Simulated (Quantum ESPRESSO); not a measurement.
**Energy of TiH₂ along an even scaling of the cell**

System: TiH₂ (I4/mmm, 3 atoms in the cell).
Method: Kohn-Sham DFT of a periodic cell, PBE, SSSP 1.3 efficiency PBE, no spin polarisation (Quantum ESPRESSO 7.5).

The 7 runs differ only in the geometry, by an even scaling of the cell at fixed fractional positions. The structure derives from an entry of the Crystallography Open Database.

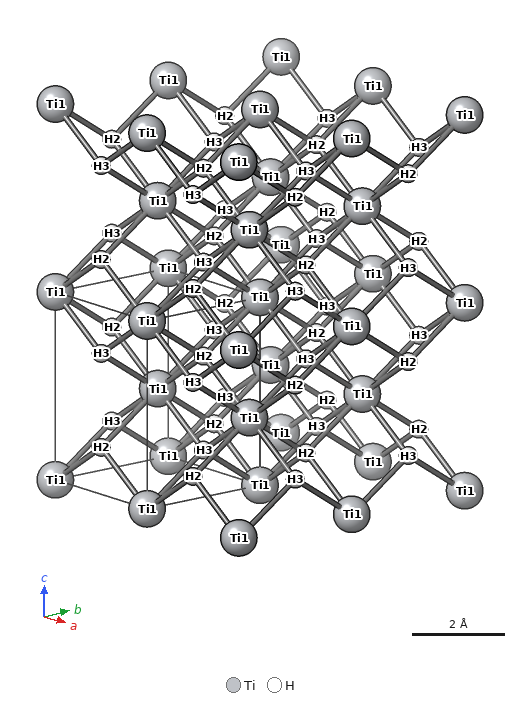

Figure 1. The structure of run 4 (ball-and-stick view of the cell 2 times as large as that of the calculation, set on its symmetry axes, repeated 2 × 2 × 2, seen at an oblique angle; atoms are numbered from 1 in the order of the input).

### Input of run 4
```
&CONTROL
  calculation = 'scf'
  prefix = 'pwscf'
  outdir = './tmp'
  pseudo_dir = './pseudo'
  tprnfor = .true.
  tstress = .true.
  disk_io = 'low'
/
&SYSTEM
  ibrav = 0
  nat = 3
  ntyp = 2
  ecutwfc = 60
  ecutrho = 480
  nbnd = 13
  occupations = 'smearing'
  smearing = 'fd'
  degauss = 0.00367493
/
&ELECTRONS
  conv_thr = 6d-10
  electron_maxstep = 120
  mixing_beta = 0.5
/
ATOMIC_SPECIES
Ti    47.8670 ti_pbe_v1.4.uspp.F.UPF
H      1.0080 H.pbe-rrkjus_psl.1.0.0.UPF
CELL_PARAMETERS angstrom
  -1.5965000000    1.5965000000    2.1335000000
   1.5965000000   -1.5965000000    2.1335000000
   1.5965000000    1.5965000000   -2.1335000000
ATOMIC_POSITIONS crystal
Ti     0.0000000000    0.0000000000    0.0000000000
H      0.2500000000    0.7500000000    0.5000000000
H      0.7500000000    0.2500000000    0.5000000000
K_POINTS automatic
12 12 12 0 0 0
```

### File pp_density.in of run 4
```
&INPUTPP
  prefix = 'pwscf'
  outdir = './tmp'
  filplot = 'density.dat'
  plot_num = 0
/
&PLOT
  nfile = 1
  filepp(1) = 'density.dat'
  iflag = 3
  output_format = 6
  fileout = 'density.cube'
/
```

### File pp_potential.in of run 4
```
&INPUTPP
  prefix = 'pwscf'
  outdir = './tmp'
  filplot = 'potential.dat'
  plot_num = 11
/
&PLOT
  nfile = 1
  filepp(1) = 'potential.dat'
  iflag = 3
  output_format = 6
  fileout = 'potential.cube'
/
```

Command:
```bash
OMP_NUM_THREADS=1 pw.x -in pw.in > pw.out
OMP_NUM_THREADS=1 pp.x -in pp_density.in > pp_density.out
OMP_NUM_THREADS=1 pp.x -in pp_potential.in > pp_potential.out
```

Lattice vectors (Å) and fractional positions of run 4:
```
  -1.596500    1.596500    2.133500
   1.596500   -1.596500    2.133500
   1.596500    1.596500   -2.133500
Ti  0.000000  0.000000  0.000000
H   0.250000  0.750000  0.500000
H   0.750000  0.250000  0.500000
```

Run 3 has the same physical settings and fractional positions; its lattice vectors (Å) are:
```
  -1.585785    1.585785    2.119181
   1.585785   -1.585785    2.119181
   1.585785    1.585785   -2.119181
```

### Results, with one run withheld

| run | volume per atom (Å³) | free energy per atom, from the lowest run given (meV) | pressure (GPa) |
| --- | --- | --- | --- |
| 1 | 6.815 | 9.50 | 8.50 |
| 2 | 6.961 | 3.40 | 4.98 |
| 3 | 7.106 | ? | ? |
| 4 | 7.251 | 0.00 | −1.08 |
| 5 | 7.396 | 2.15 | −3.71 |
| 6 | 7.541 | 6.55 | −6.07 |
| 7 | 7.686 | 12.99 | −8.21 |

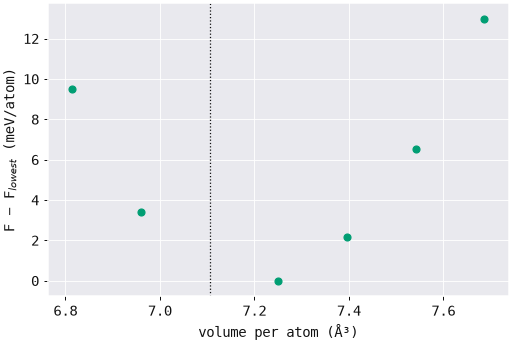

Figure 2. Free energy per atom of the runs given; the dotted line marks run 3.

Estimate the energy of run 3 from the others.

A cubic polynomial in V^(−2/3) (the Birch–Murnaghan form), fitted to the 6 runs given, misses them by at most 0.01 meV per atom. With x = V^(−2/3) − 0.26661 Å⁻², it reads F = 0.10152 − 329.16 x + 99004 x² − 52992 x³ (meV per atom). At run 3 it gives 0.34 meV per atom, and the run itself gives 0.33. The slope of the fit gives a pressure −dF/dV of 1.83 GPa there, and the run prints 1.80 GPa. The fit has its minimum at 7.197 Å³ per atom, where V d²F/dV² gives 141 GPa. Cell shape and fractional positions are held, so this is the stiffness under even scaling; the relaxed bulk modulus wasn't computed.

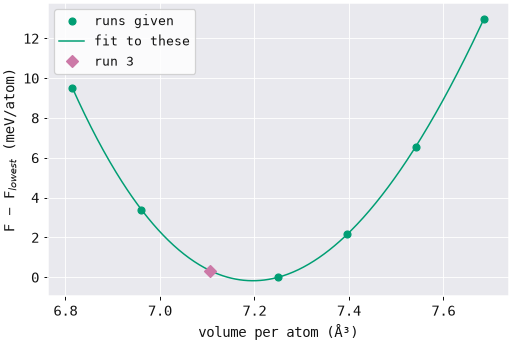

Figure 3. The fit and the withheld run.

### Some lines of the output (run 3)
```
[...]
     unit-cell volume          =     143.8511 (a.u.)^3
     number of k points=   163  Fermi-Dirac smearing, width (Ry)=  0.0037
     total energy              =    -121.49557277 Ry
     total energy              =    -121.68199003 Ry
     total energy              =    -121.69321497 Ry
     total energy              =    -121.69335076 Ry
     total energy              =    -121.69337484 Ry
     total energy              =    -121.69337663 Ry
     total energy              =    -121.69337668 Ry
     the Fermi energy is    12.2345 ev
!    total energy              =    -121.69337668 Ry
     The total energy is F=E-TS. E is the sum of the following terms:
     Computing stress (Cartesian axis) and pressure
          total   stress  (Ry/bohr**3)                   (kbar)     P=       17.98
```

Notes on the run: negative rho.

Run times: 7 timed runs behind this (PBE single point; inputs of 3 atoms) took 20 to 24 s of wall time each (median 22 s), on one thread of Intel Xeon 6975P-C (Granite Rapids). The hosts were shared, so the times are rough.
